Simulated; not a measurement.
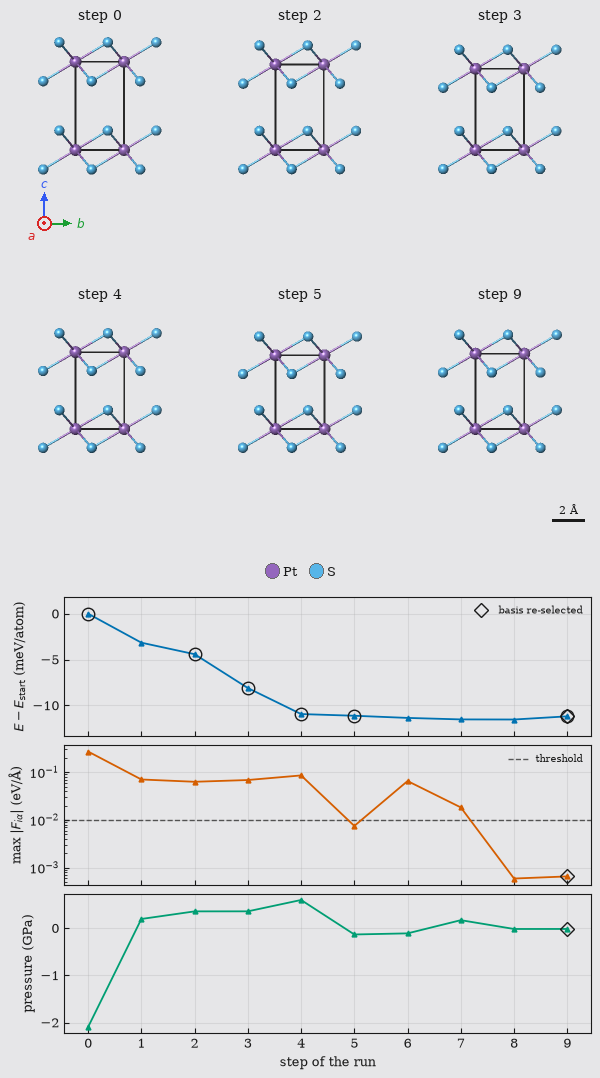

Frames of a relaxation of a crystal of PtS₂ (built on the database structure type), marked on the history of the run. Style: ball-and-stick. Shown: the cell of the calculation, along the a axis.

All numbers below come from DFT, PBEsol, plane waves, PAW. Settings: plane-wave cutoff 420 eV; k-point mesh 9 × 9 × 4; occupations fermi dirac; smearing width 0.03 eV; no spin polarisation; cell and atoms relaxed; force threshold 0.01 eV/Å; at most 120 steps.

Describe the path.

The largest moves relative to the cell, 0.14 Å, are those of S atoms. Pt stays in place. The volume changes by −13.5 %, with a = b 3.549 → 3.571 Å (+0.6 %), c 5.597 → 4.779 Å (−14.6 %). Near-neighbour distances that change, for instance: Pt–S 2.391 → 2.384 Å. The space group stays P-3m1 (No. 164). Over 8 accepted moves (9 points after the start) the energy falls by 11.2 meV per atom. Largest force component: 0.27 eV/Å at the start, 0.00066 eV/Å at the end. The pressure goes from −2.09 to −0.02 GPa. At 1 point the geometry stayed and the basis and grid were re-selected for the new cell (energy shift of 0.3 meV per atom at most each time). Energy changes below include the shifts from bases selected anew. From step 0 to 2: S atoms move most (0.02 Å), volume −3.6 %, energy −4.4 meV per atom. From step 2 to 3: S atoms move most (0.05 Å), volume −4.4 %, energy −3.7 meV per atom. From step 3 to 4: S atoms move most (0.05 Å), volume −4.7 %, energy −2.8 meV per atom. From step 4 to 5: S atoms move most (0.04 Å), volume −3.0 %, energy −0.2 meV per atom. From step 5 to 9: S atoms move most (0.02 Å), volume +1.5 %, energy −0.1 meV per atom.

```csv
step,"E − E(0), meV/atom","largest force component, eV/Å","pressure, GPa","volume, Å³/atom",note
0,0.00,0.2709,-2.09,20.348,
1,-3.16,0.0704,0.19,19.961,
2,-4.41,0.0630,0.36,19.607,
3,-8.10,0.0686,0.36,18.748,
4,-10.94,0.0856,0.60,17.874,
5,-11.12,0.0075,-0.13,17.339,
6,-11.36,0.0653,-0.11,17.569,
7,-11.52,0.0183,0.17,17.588,
8,-11.53,0.0006,-0.02,17.596,
9,-11.18,0.0007,-0.02,17.596,"same geometry, new basis"
```

Time and hardware: the PBEsol relaxation behind this (3 atoms in its input) needed 26 s of wall time on 2 threads of Intel Xeon at 2.5 GHz (Skylake/Cascade Lake), with a peak memory of 0.39 GiB. Launch command: `dft run input.yaml --threads 2 --pin off --max-ram 2211MiB --backend cpu --events-out ev --progress --plain --runs-dir out`. The host was shared, and the program was a development build.
